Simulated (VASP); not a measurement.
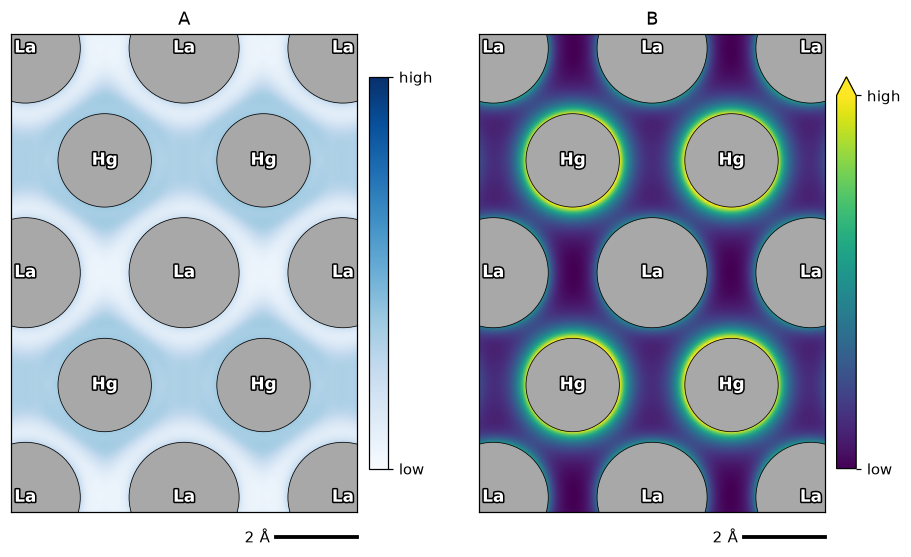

LaHg: 2 fields on the (101) plane of the conventional cell, with unlabelled colour scales. Grey discs cover the atomic cores.

Space group Pm-3m; a structure from a database of computed crystals, not necessarily the ambient phase.

All numbers below come from Kohn-Sham DFT of a periodic cell, r2SCAN, VASP PAW PBE potentials, recommended in VASP 6.6.1.

```cif
data_structure
_symmetry_space_group_name_H-M 'P 1'
_symmetry_Int_Tables_number 1
_cell_length_a 3.8979
_cell_length_b 3.8979
_cell_length_c 3.8979
_cell_angle_alpha 90.000
_cell_angle_beta 90.000
_cell_angle_gamma 90.000
_cell_volume 59.22
loop_
_atom_site_label
_atom_site_type_symbol
_atom_site_fract_x
_atom_site_fract_y
_atom_site_fract_z
_atom_site_occupancy
La1 La 0.50000 0.50000 0.50000 1
Hg1 Hg 0.00000 0.00000 0.00000 1
```

### The panels show electron localisation function and valence pseudo-density in some order. Assign them.

Panel A: electron localisation function. Panel B: valence pseudo-density. From the grid: La–Hg (3.38 Å): ρ is about 0.14 e/Å³ halfway; the ELF is about 0.15 at the midpoint (no shared electron pair shows on this line).

Cost: the r2SCAN single point behind this (2 atoms in its input) took 72 s of wall time on one MPI rank of Intel Xeon 6975P-C (Granite Rapids). The command was `mpirun -np 1 vasp_std > vasp.out`. The host was shared with other jobs, which can slow a run.
